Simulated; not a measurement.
# Fermi surface of LuSb (space group Fm-3m, No. 225)

```
CELL_PARAMETERS angstrom
0.00000 3.03933 3.03933
3.03933 0.00000 3.03933
3.03933 3.03933 0.00000
ATOMIC_POSITIONS crystal
Lu 0.00000 0.00000 0.00000
Sb 0.50000 0.50000 0.50000
```

All numbers here come from an electronic-structure code, DFT PBE, scalar-relativistic, plane waves, PAW; levels and slopes on a dense k mesh at the converged density. No spin polarisation. k mesh for the levels: 34×34×34. Unrelaxed database geometry. The cell comes from a database of computed structures, not from a measurement.

## 1. The sheets

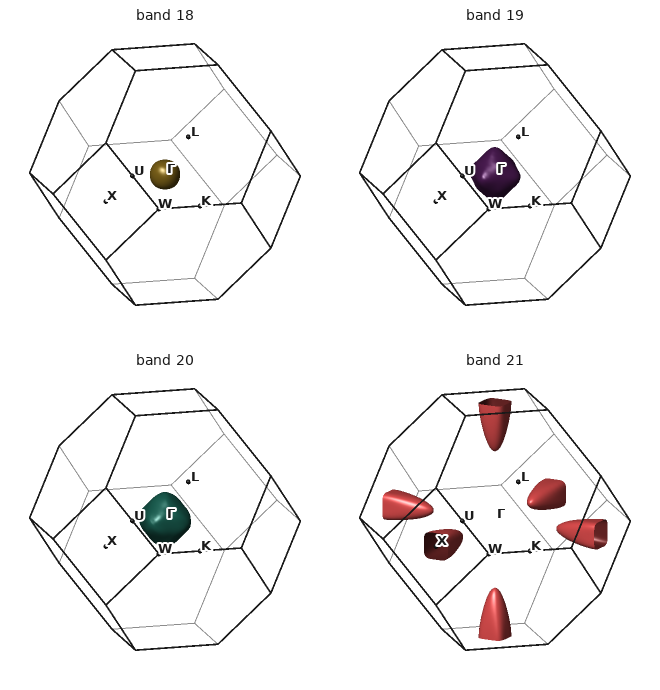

Computed Fermi surface of this crystal. Each panel holds one band. The brighter face of a sheet looks towards empty states.

Describe the Fermi surface sheet by sheet.

Answer. Four bands cross the Fermi level; this is a three-dimensional metal.

Band 18: one hole pocket centred at Γ (0.20 % of the zone).
Band 19: one hole pocket centred at Γ (0.78 % of the zone).
Band 20: one hole pocket centred at Γ (1.0 % of the zone).
Band 21: three electron pockets centred at X (each 0.64 % of the zone).
A pocket cut by a face of the zone is counted once with the part on the opposite face.

## 2. Weight on the atoms

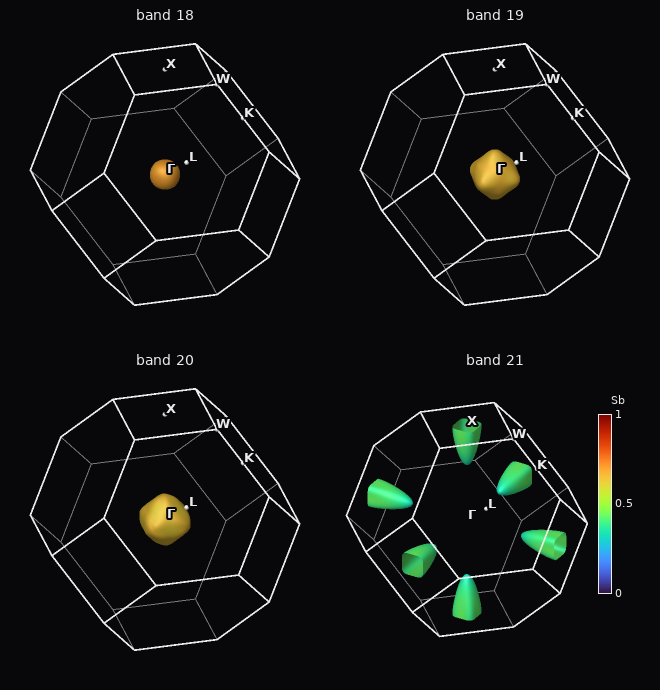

Fermi surface of this crystal, coloured by the weight of the states on Sb (Voronoi cells).

On which elements do the states at the Fermi level lie?

Answer. Band 18: Sb (69 %) and Lu (31 %). Band 19: Sb (65 %) and Lu (35 %). Band 20: Sb (64 %) and Lu (36 %). Band 21: Lu (60 %) and Sb (40 %).

## 3. Speeds

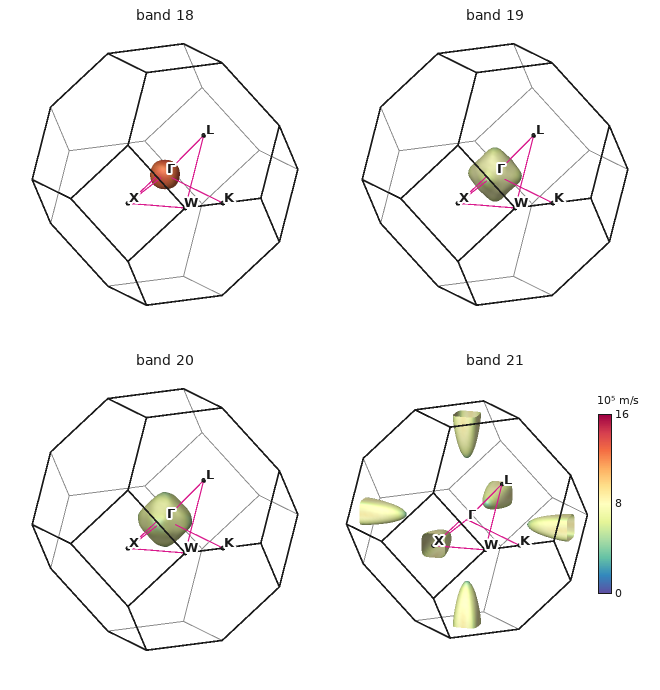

Fermi surface of this crystal, coloured by the Fermi speed.

How fast are the electrons on each sheet?

Answer. Band 18: 12 to 13 × 10⁵ m/s over most of the sheet, 13 × 10⁵ m/s on average over states. Band 19: 6.2 to 7.8 × 10⁵ m/s over most of the sheet, 7.2 × 10⁵ m/s on average over states. Band 20: 5.5 to 7.2 × 10⁵ m/s over most of the sheet, 6.6 × 10⁵ m/s on average over states. Band 21: 5.3 to 8.6 × 10⁵ m/s over most of the sheet, 7.2 × 10⁵ m/s on average over states.

Which of these bands adds most to the density of states at the Fermi level?

Answer. Band 21, with 0.16 of 0.29 states/eV per cell.

## 4. Cuts and bands

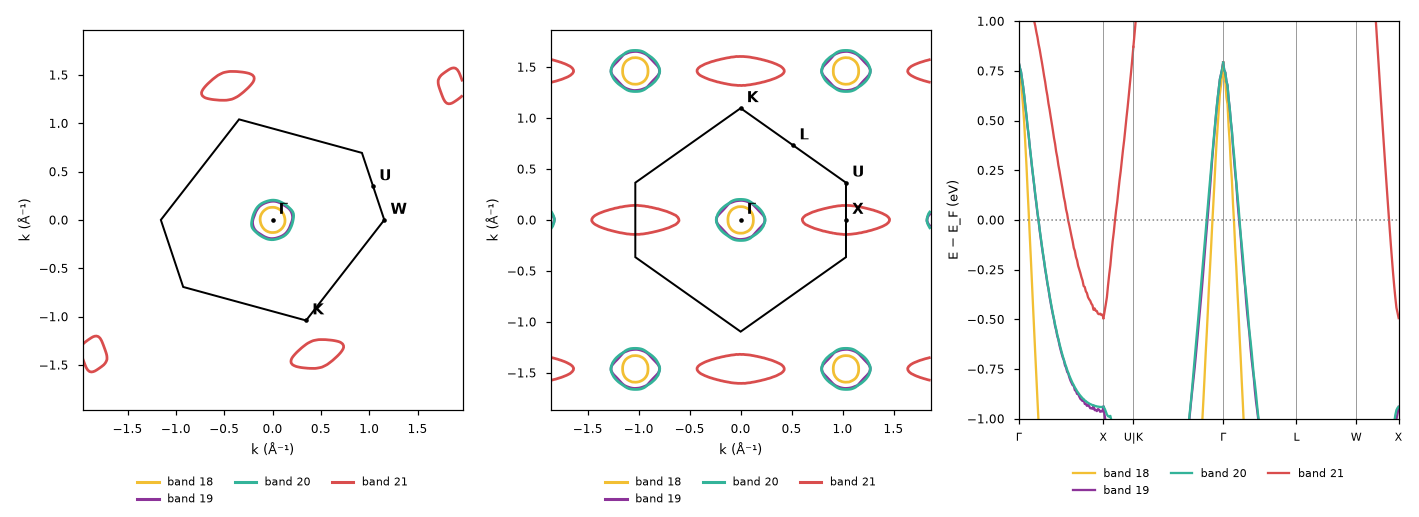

This crystal: cuts through the Fermi surface in the plane through Γ, W and U and the plane through Γ, X and L, and the bands that cross the Fermi level.

For each band, read its level at the labelled points (eV from the Fermi level).

Answer.
```csv
band,Γ,X,L
band 18,+0.79,below,below
band 19,+0.79,−0.94,below
band 20,+0.79,−0.94,below
band 21,above,−0.49,above
```

Negative values are filled states; "above" and "below" lie outside the plotted window.

## 5. Nesting

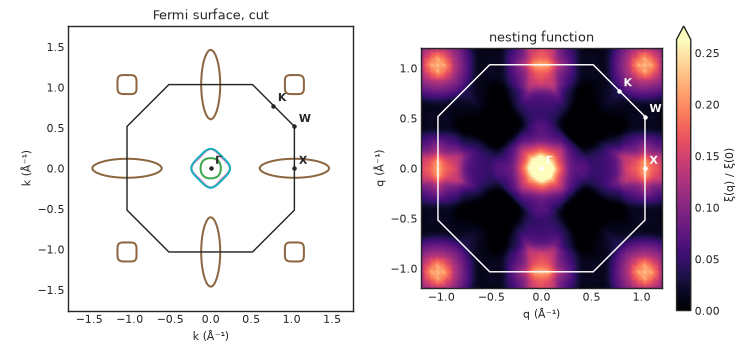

This crystal: a cut of the Fermi surface and the nesting function ξ(q) = Σ δ(ε_k) δ(ε_k+q) over all sheets (each δ a Gaussian as wide as the level changes between mesh points, at least 0.03 eV; heights depend on it), both in the plane through Γ, X and W.

Where does the nesting function have its highest maximum apart from q = 0?

Answer. The highest maximum lies at X, at q = (−0.50, 0.00, −0.50) in units of the primitive reciprocal vectors. It reaches 0.24 of the value at q = 0, against a mean of 0.03. A peak of ξ alone doesn't prove an instability there.

Spin-orbit coupling is left out; with Lu and Sb it can split, shift or remove sheets. Necks and pockets thinner than about two mesh steps aren't resolved, so separate pockets may in truth be joined.

Cost: 59 s on 1 thread of Arm Neoverse V2, on a shared host, peak memory 0.9 GiB.
